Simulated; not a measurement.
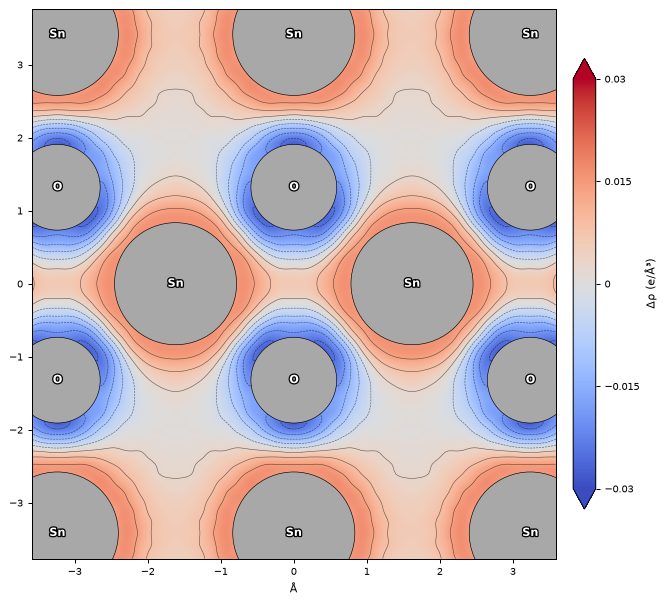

SnO2. Difference of the valence pseudo-densities of two functionals at the same geometry, on the (11̄0) plane of the calculation cell: PBE less r2SCAN.

Both computed with an electronic-structure code (plane waves, PAW), on the same k-point mesh. Grey discs cover the atomic cores.

```xyz
6
Lattice="4.8274 0.0000 0.0000 0.0000 4.8274 0.0000 0.0000 0.0000 3.2381" Properties=species:S:1:pos:R:3 pbc="T T T"
Sn    0.0000    0.0000    0.0000
Sn    2.4137    2.4137    1.6190
O     1.4798    1.4798    0.0000
O     0.9339    3.8935    1.6190
O     3.3476    3.3476    0.0000
O     3.8935    0.9339    1.6190
```

### What does the difference map show?

Against r2SCAN, PBE gives more density around Sn (+0.013 e/Å³ on average at 1.0 Å from the nucleus), less density around O (−0.015 e/Å³ on average at 0.7 Å from the nucleus) and a change of +0.007 e/Å³ at the midpoint of Sn–O.

Wall-clock times with 6 atoms in the input: PBE single point, 59 s; r2SCAN single point, 72 s. They ran on one thread of Intel Xeon Platinum 8488C (Sapphire Rapids). This isn't a like-for-like benchmark. The hosts were shared, and the program was a development build.
